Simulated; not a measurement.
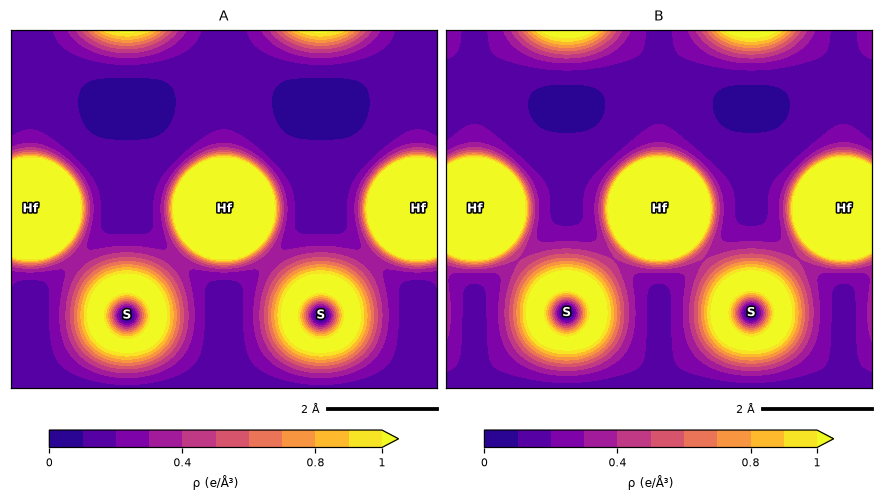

HfS. The valence electron density of two cells that differ in size and shape, on the (110) plane of each (indices in the axes of the calculation cell), at one length scale and on one colour scale; one has 16.2 and the other 17.8 Å³ an atom.

The calculation used an electronic-structure code, DFT PBE, scalar-relativistic, plane waves, PAW.

Core electrons are frozen (PAW), and the valence fields are smoothed inside the atomic spheres.

The larger cell:

```xyz
2
Lattice="3.3981 0.0000 0.0000 -1.6990 2.9428 0.0000 0.0000 0.0000 3.5669" Properties=species:S:1:pos:R:3 pbc="T T T"
Hf    0.0000    0.0000    0.0000
S     1.6990    0.9809    1.7834
```

The smaller cell: a = 3.319 Å, b = 3.319 Å, c = 3.394 Å, α = 90.00°, β = 90.00°, γ = 120.00°.

Which panel shows the smaller cell, and what does the compression change?

Panel B is the smaller cell, by 9 % in volume. From the larger cell to the smaller, the shortest Hf–S contact goes from 2.65 to 2.56 Å, and the density at its midpoint from 0.34 to 0.4 e/Å³; the pressure goes from −4.9 to 11 GPa.

Timing: of two timed runs behind this (PBE single point; inputs of 2 atoms), the shorter needed 7.6 s of wall time and the longer 8.7 s, on one thread of Intel Xeon 6975P-C (Granite Rapids). The hosts were shared with other jobs. The program was a development build.
